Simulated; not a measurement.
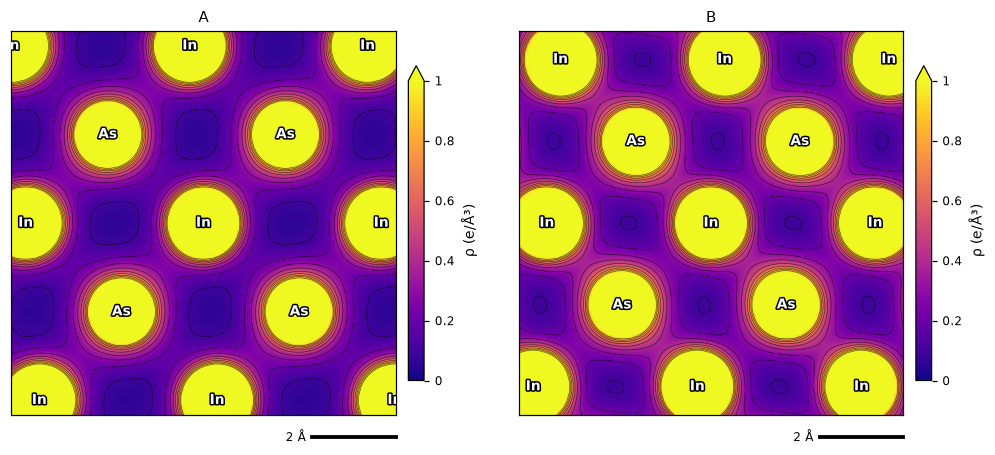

InAs. The valence pseudo-density of two cells that differ in size and shape, on the (011) plane of each (indices in the axes of the calculation cell), at one length scale and on one colour scale; one has 20.2 and the other 27.8 Å³ an atom.

Theory: DFT LDA, scalar-relativistic, plane waves, PAW.

Core electrons are frozen (PAW), and the valence fields are smoothed inside the atomic spheres.

The larger cell:

```xyz
2
Lattice="0.0000 3.1075 2.8773 3.1075 0.0000 2.8773 3.1075 3.1075 0.0000" Properties=species:S:1:pos:R:3 pbc="T T T"
In    3.1075    3.1075    2.8773
As    0.0000    0.0000    0.0000
```

The smaller cell: a = 3.910 Å, b = 3.910 Å, c = 3.744 Å, α = 61.40°, β = 61.40°, γ = 57.21°.

### Which is the denser cell? Describe the effect of the change.

Panel B is the smaller cell, by 27 % in volume. From the larger cell to the smaller, the shortest In–As contact goes from 2.88 to 2.65 Å, and the density at its midpoint from 0.26 to 0.37 e/Å³; the pressure goes from −10 to 9 GPa.

Cost: of two timed runs behind this (LDA single point; inputs of 2 atoms), the shorter took 21 s of wall time and the longer 28 s, on one thread of Arm Neoverse N1. The hosts were shared with other jobs. The program was a development build.
